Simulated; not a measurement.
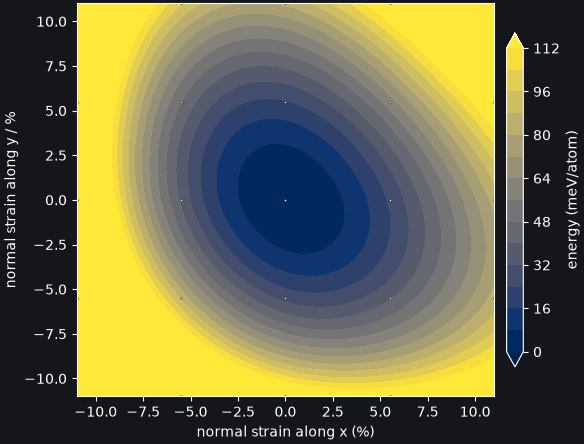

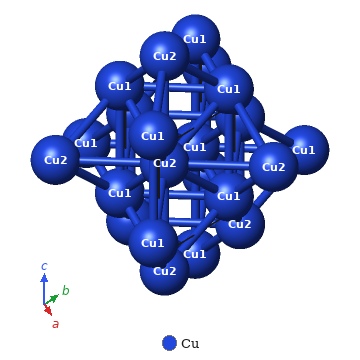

Energy landscape of Cu (Cmcm, No. 63; 2 atoms in the cell). 
- The energy is mapped over two homogeneous strains (x along [1 0 0], y along [0 1 0], z along [0 0 1] of the conventional cell).
- The first coordinate is: normal strain along x; the second: normal strain along y.
- Nothing is relaxed (fractional coordinates fixed).
- The scan uses a 5 × 5 grid.
- Points are written as (first, second).
- Energies: meV/atom, counted from the lowest grid point.
- The calculation used DFT PBE, scalar-relativistic, plane waves, PAW. Settings: cutoff 520 eV, k-mesh 18×18×18, gaussian smearing 0.15 eV, no spin polarisation.

Drawn: filled contours, dots at the grid points, one colour for all values above the top of the scale. Between grid points the surface is interpolated. The second picture is the structure at the lowest point

Q: Where are the wells?

A: The lowest grid point is at (0.0 %, 0.0 %). It is the only kind of minimum in the scanned range. The highest grid point, (−11.0 %, −11.0 %), lies 426 meV/atom above the lowest. Round the minimum the valley is somewhat tilted: raising normal strain along x shifts the best value of normal strain along y downwards (coupling k₁₂/√(k₁₁k₂₂) about 0.3).

Grid values (meV/atom):

| normal strain along y ↓, normal strain along x → | −11.0 | −5.5 | 0.0 | 5.5 | 11.0 |
| --- | --- | --- | --- | --- | --- |
| 11.0 | 224 | 97 | 82 | 127 | 201 |
| 5.5 | 187 | 48 | 23 | 60 | 127 |
| 0.0 | 193 | 39 | 0 | 25 | 83 |
| −5.5 | 264 | 86 | 30 | 39 | 83 |
| −11.0 | 426 | 218 | 136 | 124 | 149 |

Each point was launched as `dft run input.yaml --threads 2 --pin off --max-ram 4096MiB --backend cpu --events-out ev --progress --plain --runs-dir out`. The whole map (25 points run) took 9.2 min on 2 threads of Arm Neoverse V1, with other jobs on the host.

PAW datasets: the set soft_1.
